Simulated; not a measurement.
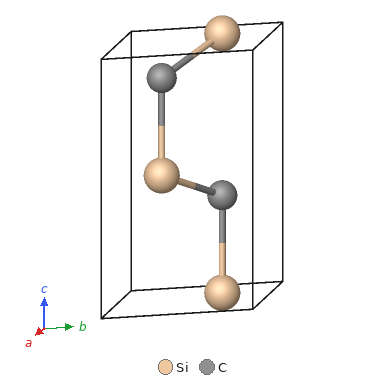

System: SiC, space group P6_3mc (No. 186). The picture shows the conventional cell.

The given structure:
```
CELL_PARAMETERS angstrom
3.00436 0.00000 0.00000
-1.50218 2.60185 0.00000
0.00000 0.00000 4.92661
ATOMIC_POSITIONS crystal
Si 0.33333 0.66667 0.00460
Si 0.66667 0.33333 0.50460
C 0.33333 0.66667 0.38040
C 0.66667 0.33333 0.88040
```

Calculation: infrared-active and silent optical phonons at the zone centre of an insulator with atoms at rest in the given cell, intensity summed over the level, zero macroscopic field, imaginary frequencies are negative; PAW. Level: PBE, no spin polarisation.

wave cutoff 420 eV; k mesh 12×12×6; occupations fixed; pressure 22 GPa.

Describe the result: the infrared spectrum of the zone-centre phonons.

The strongest infrared line is at 858.5 cm⁻¹, followed by 827.2 (58 % of it).

| frequency (cm⁻¹) | degeneracy | infrared ((D/Å)²/amu) |
| --- | --- | --- |
| 252.5 | 2 | 0 |
| 630.6 | 1 | 0 |
| 827.2 | 1 | 47.4 |
| 832.8 | 2 | 0 |
| 858.5 | 2 | 81.7 |
| 902.0 | 1 | 0 |

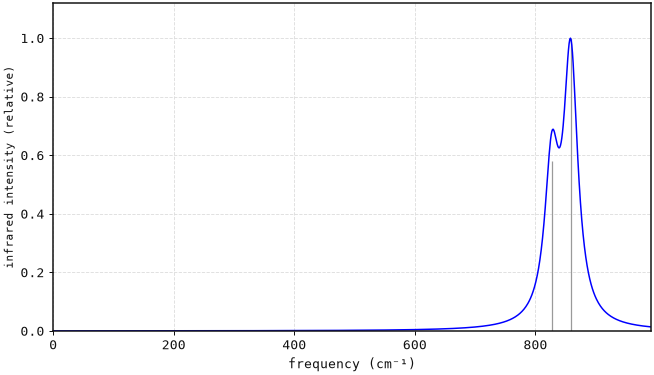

Lines are broadened by Lorentzians of 28 cm⁻¹ full width; the spectrum is scaled to its strongest line. These are zero-field (TO) frequencies; inactive modes don't show.

Run time: the PBE phonon run behind this took 90 s of wall time on one thread of Intel Xeon Platinum 8375C (Ice Lake), with a peak memory of 0.82 GiB. The command was `dft run input.yaml --threads 1 --pin off --max-ram 3072MiB --backend cpu --events-out ev --progress --plain --runs-dir out`. The host was shared, so the time is rough. The program was a development build.
